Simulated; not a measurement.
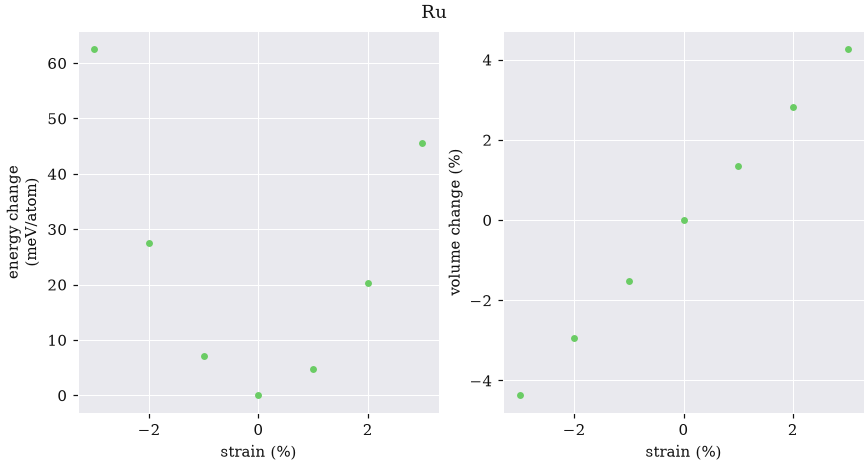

The plot gives the computed energy change and volume change against strain for Ru, space group P6_3/mmc (No. 194).

Structure:
```xyz
2
Lattice="2.6895 0.0000 0.0000 -1.3447 2.3292 0.0000 0.0000 0.0000 4.2519" Properties=species:S:1:pos:R:3 pbc="T T T"
Ru    0.0000    1.5528    1.0630
Ru    1.3447    0.7764    3.1890
```

Calculation: energy, stress and cell of a relaxed crystal along a series of strains, atoms and what the cell freedom names relaxed within the symmetry; plane waves with PAW datasets, Γ-centred k mesh; energies extrapolated to zero smearing. Level: PBEsol, no spin polarisation.

- wave cutoff: 420 eV
- k mesh: 24×24×12
- occupations: Gaussian
- smearing width: 0.1 eV
- strain kind: biaxial in the ab plane
- cell freedom: length and tilt of c free

### Is the starting structure at a minimum along this coordinate?

Yes: the energy rises on both sides of the starting structure, which is therefore a minimum along this path.

### How does the volume change vary with strain?

It rises from −4.37 % at strain −3 % to 4.27 % at 3 %.

Caveats: given cell holds a small stress on this mesh.

The computed values:

```tsv
strain (%)	energy change (meV/atom)	volume change (%)
-3	62.59	-4.37
-2	27.56	-2.95
-1	7.18	-1.53
0	0.00	0.00
1	4.76	1.36
2	20.32	2.81
3	45.54	4.27
```

Wall-clock times with 2 atoms in the input: PBEsol single point, 9.5 s on one thread of Arm Neoverse V1; PBEsol cell relaxation (6 runs), 43 to 46 s each on one thread of Intel Xeon Platinum 8259CL (Skylake/Cascade Lake). Each time covers all that its run computed. The hosts were shared, and the program was a development build.
